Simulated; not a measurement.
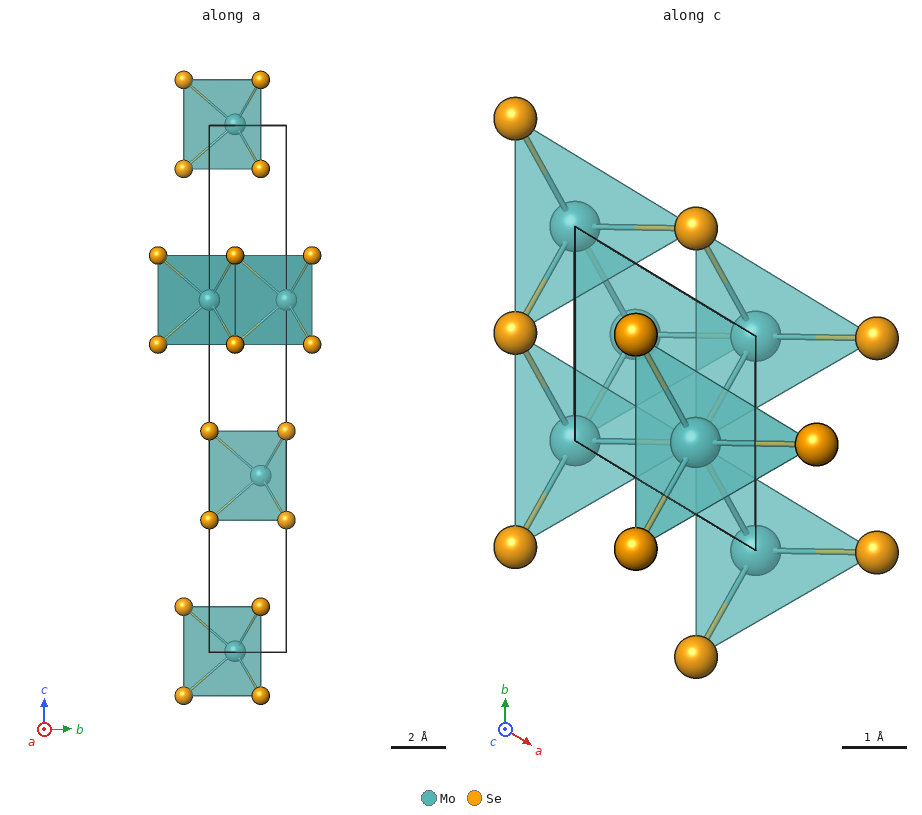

Polyhedral model, viewed along the a axis and along the c axis. The wireframe shows the drawn cell (a repeat of the simulation cell). Some atoms of the next cells are drawn as well.

MoSe2, a = 3.31 Å, b = 3.35 Å, c = 19.60 Å, α = 90.00°, β = 90.00°, γ = 121.27°.

Method used: DFT, r2SCAN, plane waves, PAW. It ran with a kinetic-energy cutoff of 500 eV, k-points about 0.22 Å⁻¹ apart, no spin polarisation.

### Metal or not?

A semiconductor at this level, with a gap of 1.01 eV, indirect; the smallest direct gap is 1.55 eV.

### What is the computed pressure?

The computed pressure is 1.3 GPa (compressed: it would expand). The stress isn't hydrostatic: its largest component is 2.1 GPa in size.

Its origin is a structure listed in the Materials Project. The cell was then strained or its atoms displaced on purpose. It went into a calculation with the program.

The r2SCAN single point behind this (3 atoms in its input) took 69 s on 4 threads of Intel Xeon at 2.5 GHz (Skylake/Cascade Lake), with a peak memory of 1.1 GiB. The host was shared, so the time is rough. The program was a development build.
